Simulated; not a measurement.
**Band-structure calculation, with input and output: SiO2 (part 2 of 2)**

The same run, continued: SiO2 (24 atoms in the cell); DFT LDA, scalar-relativistic, plane waves, PAW, no spin polarisation; cutoff 420 eV, 6×4×4 k-mesh, Gaussian smearing of 0.02 eV. The structure derives from a Materials Project entry.

Geometry of the input (Å; fractional positions):
```
4.6865  0.0000  0.0000
0.0000  8.0588  0.0000
0.0000  0.0000  8.5176
Si 0.1429  0.0629  0.1593
Si 0.1429  0.4371  0.6593
Si 0.6429  0.5629  0.8407
Si 0.3571  0.4371  0.1593
Si 0.8571  0.5629  0.3407
Si 0.8571  0.9371  0.8407
Si 0.6429  0.9371  0.3407
Si 0.3571  0.0629  0.6593
O  0.5901  0.0555  0.7989
O  0.5901  0.4445  0.2989
O  0.4099  0.5555  0.7011
O  0.2500  0.2500  0.6395
O  0.0901  0.5555  0.2011
O  0.4099  0.9445  0.2011
O  0.9099  0.0555  0.2989
O  0.0000  0.5000  0.5000
O  0.7500  0.7500  0.3605
O  0.7500  0.7500  0.8605
O  0.9099  0.4445  0.7989
O  0.5000  0.5000  0.0000
O  0.2500  0.2500  0.1395
O  0.0901  0.9445  0.7011
O  0.0000  0.0000  0.0000
O  0.5000  0.0000  0.5000
```

**Output, continued**
```
  k-point 1: bands = ["-17.5650", "-17.2476", "-17.1069", "-16.7505", "-16.4979", "-16.1588", "-15.9411", "-15.4758", "-15.4405", "-15.4382", "-15.3991", "-15.3613", "-15.3459", "-15.3391", "-15.3365", "-15.3274", "-7.8924", "-7.0668", "-6.6063", "-5.8282", "-5.7645", "-5.0352", "-4.6832", "-4.1431", "-4.0695", "-4.0347", "-3.6750", "-3.6614", "-3.6462", "-3.6326", "-3.5455", "-3.4761", "-1.5633", "-1.5288", "-1.3284", "-1.2063", "-1.1897", "-1.0894", "-1.0417", "-0.8462", "-0.7805", "-0.7197", "-0.6518", "-0.5980", "-0.5512", "-0.3057", "-0.2044", "-0.1339", "-0.0964", "0.0744", "0.1165", "0.2442", "0.2802", "0.3866", "0.5283", "0.5537", "0.7838", "0.8627", "0.8994", "1.0387", "1.2920", "1.4104", "1.6627", "1.6994", "7.4897", "8.9358", "9.8091", "10.0201", "10.3788", "10.4232", "10.4279", "10.5913", "10.8581", "10.8635", "10.8939", "11.2445", "11.3263", "11.5293", "11.7898", "12.0602", "12.5065", "12.5347", "12.7872", "13.0107", "13.0941", "13.3539", "13.6450", "13.6677", "13.7442", "13.8778", "14.2967", "14.3490", "14.4073", "14.5783", "14.5907", "14.8961", "15.1506", "15.2630", "15.3271", "15.3753", "15.4182", "15.4982", "15.7751", "15.7769", "15.8841", "15.9239", "16.1124", "16.1778", "16.5104", "16.6286", "16.8070", "16.8126", "17.3116", "17.3469", "17.4674", "18.0413", "18.1285", "18.3864", "18.6463", "18.6796", "18.6851", "19.0728", "19.3582", "19.5080"]
  k-point 2: bands = ["-17.4330", "-17.4330", "-16.9617", "-16.9617", "-16.2963", "-16.2963", "-15.6594", "-15.6594", "-15.4579", "-15.4579", "-15.3856", "-15.3856", "-15.3424", "-15.3424", "-15.3319", "-15.3319", "-7.5474", "-7.5474", "-6.2582", "-6.2582", "-5.3720", "-5.3720", "-4.3021", "-4.3021", "-4.0625", "-4.0625", "-3.6881", "-3.6881", "-3.5970", "-3.5970", "-3.5768", "-3.5768", "-1.5583", "-1.5583", "-1.2415", "-1.2415", "-1.1879", "-1.1879", "-0.7053", "-0.7053", "-0.6748", "-0.6748", "-0.6346", "-0.6346", "-0.6220", "-0.6220", "-0.1746", "-0.1746", "0.0145", "0.0145", "0.0896", "0.0896", "0.4160", "0.4160", "0.6053", "0.6053", "0.7952", "0.7952", "0.8770", "0.8770", "1.3104", "1.3104", "1.6820", "1.6820", "8.1102", "8.1102", "10.1055", "10.1055", "10.2930", "10.2930", "10.5095", "10.5095", "10.9335", "10.9335", "11.1056", "11.1056", "11.8823", "11.8823", "11.9473", "11.9473", "12.1036", "12.1036", "12.8275", "12.8275", "13.0087", "13.0087", "13.5660", "13.5660", "13.7364", "13.7364", "14.4280", "14.4280", "14.4738", "14.4738", "14.9719", "14.9719", "15.1913", "15.1913", "15.3630", "15.3630", "15.6195", "15.6195", "15.7662", "15.7662", "16.0623", "16.0623", "16.0870", "16.0870", "16.5977", "16.5977", "16.8055", "16.8055", "16.8932", "16.8932", "17.8467", "17.8467", "18.1354", "18.1354", "18.3262", "18.3262", "18.8554", "18.8554", "19.4389", "19.4389"]
  k-point 35: bands = ["-17.0750", "-17.0750", "-16.6300", "-16.6300", "-16.6278", "-16.6278", "-16.0723", "-16.0723", "-15.4829", "-15.4829", "-15.4133", "-15.4133", "-15.3952", "-15.3952", "-15.3600", "-15.3600", "-7.1422", "-7.1422", "-5.9969", "-5.9969", "-5.8499", "-5.8499", "-4.3713", "-4.3713", "-4.1696", "-4.1696", "-3.6505", "-3.6505", "-3.3734", "-3.3734", "-3.3659", "-3.3659", "-1.6554", "-1.6554", "-1.6031", "-1.6031", "-1.5184", "-1.5184", "-0.9263", "-0.9263", "-0.7943", "-0.7943", "-0.6316", "-0.6316", "-0.1509", "-0.1509", "-0.0891", "-0.0891", "0.0648", "0.0648", "0.0722", "0.0722", "0.6312", "0.6312", "0.9008", "0.9008", "0.9249", "0.9249", "0.9673", "0.9673", "1.2515", "1.2515", "1.2952", "1.2952", "9.9899", "9.9899", "10.3370", "10.3370", "10.4440", "10.4440", "10.7650", "10.7650", "10.9230", "10.9230", "11.1874", "11.1874", "11.5741", "11.5741", "11.9219", "11.9219", "12.1871", "12.1871", "12.3901", "12.3901", "12.4928", "12.4928", "13.1944", "13.1944", "13.2832", "13.2832", "13.3234", "13.3234", "13.8329", "13.8329", "14.1644", "14.1644", "14.4047", "14.4047", "14.5575", "14.5575", "15.6730", "15.6730", "15.9034", "15.9034", "16.0630", "16.0630", "16.2791", "16.2791", "17.2455", "17.2455", "17.2631", "17.2631", "17.2852", "17.2852", "18.0398", "18.0398", "18.3536", "18.3536", "18.6730", "18.6730", "19.2879", "19.2879", "19.5015", "19.5015"]
--- Löwdin populations: 24 sites ---
  site symbol       q [e]
     0     Si      2.2391
     1     Si      2.2391
     2     Si      2.2391
     3     Si      2.2391
     4     Si      2.2391
     5     Si      2.2391
     6     Si      2.2391
     7     Si      2.2391
     8      O      6.7688
     9      O      6.7688
    10      O      6.7688
    11      O      6.7714
    12      O      6.7688
    13      O      6.7688
    14      O      6.7688
    15      O      6.7712
    16      O      6.7714
    17      O      6.7714
    18      O      6.7688
    19      O      6.7712
    20      O      6.7714
    21      O      6.7688
    22      O      6.7712
    23      O      6.7712
  spilling = 0.013798 (of n_electrons = 128.000000)
```

**File populations.tsv**
```
# site	symbol	l	j	q
# orbitals = lowdin
# n_electrons = 128.000000
# spilling = 0.013798
0	Si	0_3S	-	0.689578
0	Si	1_3P	-	1.549518
1	Si	0_3S	-	0.689578
1	Si	1_3P	-	1.549518
2	Si	0_3S	-	0.689578
2	Si	1_3P	-	1.549518
3	Si	0_3S	-	0.689578
3	Si	1_3P	-	1.549518
4	Si	0_3S	-	0.689578
4	Si	1_3P	-	1.549518
5	Si	0_3S	-	0.689578
5	Si	1_3P	-	1.549518
6	Si	0_3S	-	0.689578
6	Si	1_3P	-	1.549518
7	Si	0_3S	-	0.689578
7	Si	1_3P	-	1.549518
8	O	0_2S	-	1.599929
8	O	1_2P	-	5.168913
9	O	0_2S	-	1.599929
9	O	1_2P	-	5.168913
10	O	0_2S	-	1.599929
10	O	1_2P	-	5.168913
11	O	0_2S	-	1.565986
11	O	1_2P	-	5.205394
12	O	0_2S	-	1.599929
12	O	1_2P	-	5.168913
13	O	0_2S	-	1.599929
13	O	1_2P	-	5.168913
14	O	0_2S	-	1.599929
14	O	1_2P	-	5.168913
15	O	0_2S	-	1.560835
15	O	1_2P	-	5.210389
16	O	0_2S	-	1.565986
16	O	1_2P	-	5.205394
17	O	0_2S	-	1.565986
17	O	1_2P	-	5.205394
18	O	0_2S	-	1.599929
18	O	1_2P	-	5.168913
19	O	0_2S	-	1.560835
19	O	1_2P	-	5.210389
20	O	0_2S	-	1.565986
20	O	1_2P	-	5.205394
21	O	0_2S	-	1.599929
21	O	1_2P	-	5.168913
22	O	0_2S	-	1.560835
22	O	1_2P	-	5.210389
23	O	0_2S	-	1.560835
23	O	1_2P	-	5.210389
```

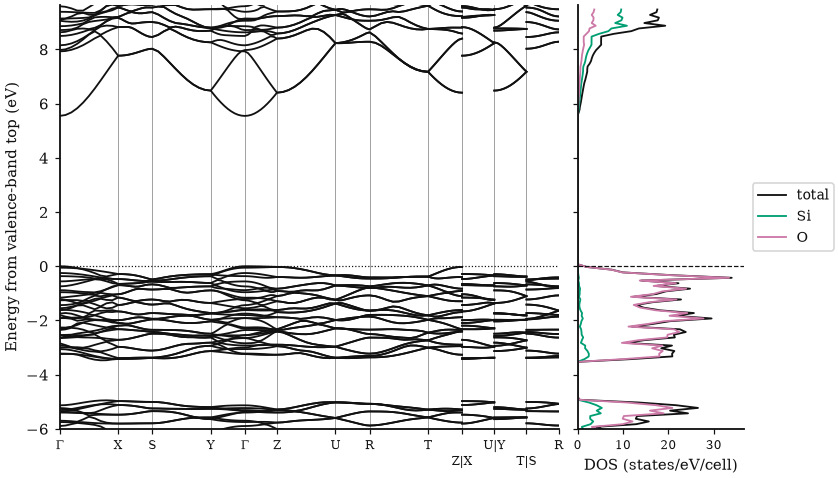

*Band structure along Γ–X–S–Y–Γ–Z–U–R–T–Z|X–U|Y–T|S–R and density of states (projected on Löwdin-orthogonalised atomic shells), with energies from the valence-band top.*

There is a gap of 5.55 eV on this path, direct, at Γ.

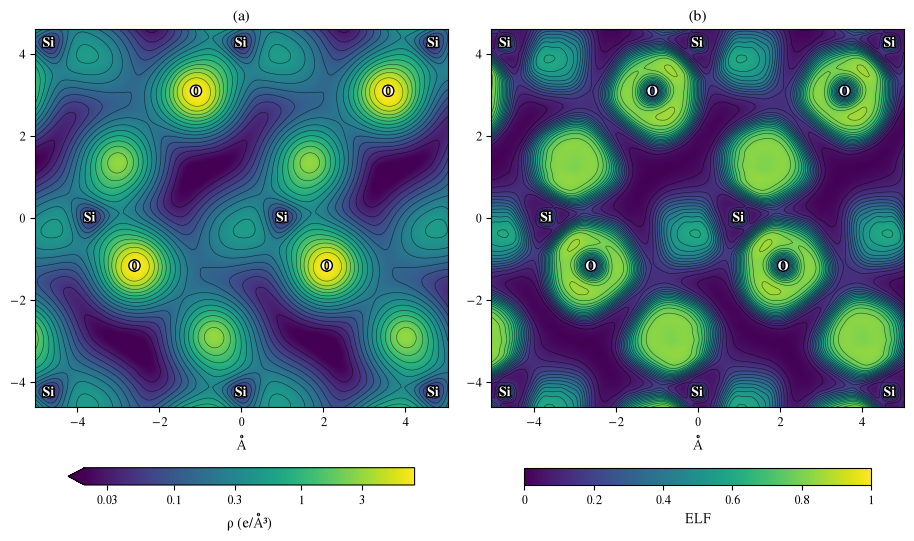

*(a) valence electron density; (b) electron localisation function on the (010) plane of the conventional cell.*

The section cuts through Si and O sites. Away from the nuclei the density in this plane falls to 0.01 e/Å³ at its lowest. The fields are those of the smooth PAW valence density.

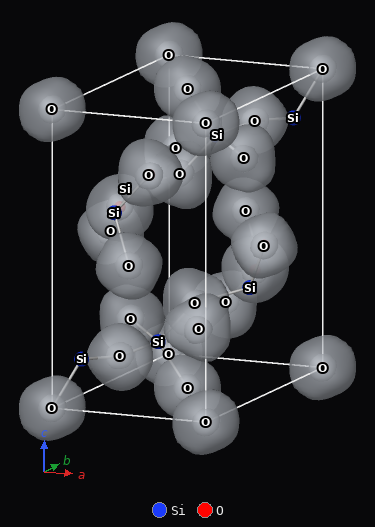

*Isosurface of the ELF at 0.7 (grey), seen slightly off an axis. Core shells and regions of very low density are left out. Sticks mark near contacts. The outline is the cell set on symmetry axes.*

Values along some short contacts: Si–O (1.60 Å): the ELF peaks at about 0.85 between the atoms, which marks a shared but strongly polarised pair.

Cost: the LDA single point behind this (24 atoms in its input) took 2 min of wall time on 4 threads of virtual AMD Turin (Zen 5), with a peak memory of 3 GiB. Command: `dft run input.yaml --threads 4 --pin off --max-ram 10240MiB --backend cpu --events-out ev --progress --plain --runs-dir out`. The host was shared, so the time is rough. The program was a development build.
